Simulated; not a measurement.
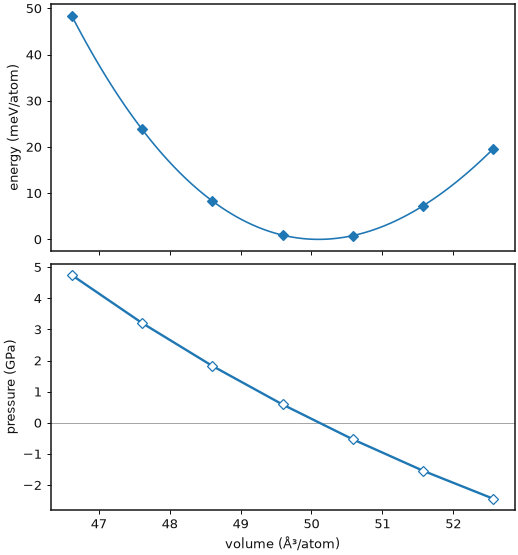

Energy and pressure against volume for WS₂, space group P-6m2 (No. 187).

A third-order Birch–Murnaghan fit gives V0 = 50.10 Å³/atom, B0 = 56.4 GPa and B′ = 4.4. The energy is 48.45 meV/atom at volume 46.62 Å³/atom and 19.65 meV/atom at 52.57 Å³/atom; the lowest computed point is at volume 50.58 Å³/atom (0.81 meV/atom), and no other minimum shows. The pressure falls from 4.75 GPa at volume 46.62 Å³/atom to −2.44 GPa at 52.57 Å³/atom, and changes sign near 50.11 Å³/atom.

Computed with an electronic-structure code: plane-wave DFT, no spin polarisation; energies at scaled volumes of the given cell, shape and fractions fixed, counted from the fit's minimum, third-order Birch-Murnaghan fit. Level: PBE.

k mesh 10×10×2; occupations Fermi–Dirac; smearing width 0.05 eV; potentials built-in PAW; wave cutoff 420 eV; density cutoff 1680 eV.

The given structure:
```xyz
3
Lattice="3.1835 0.0000 0.0000 -1.5918 2.7570 0.0000 0.0000 0.0000 16.9506" Properties=species:S:1:pos:R:3 pbc="T T T"
W     0.0000    0.0000    0.0000
S     0.0000    1.8380    1.5595
S     0.0000    1.8380   15.3911
```

Limits of the calculation: the atomic fractions, and in a volume scan the shape, are frozen while scaling, which makes layered, chain and framework solids too stiff.

A run of the PBE equation of state behind this (3 atoms in its input) took 47 s on one thread of Intel Xeon at 2.3 GHz. The host was shared with other jobs. The program was a development build.
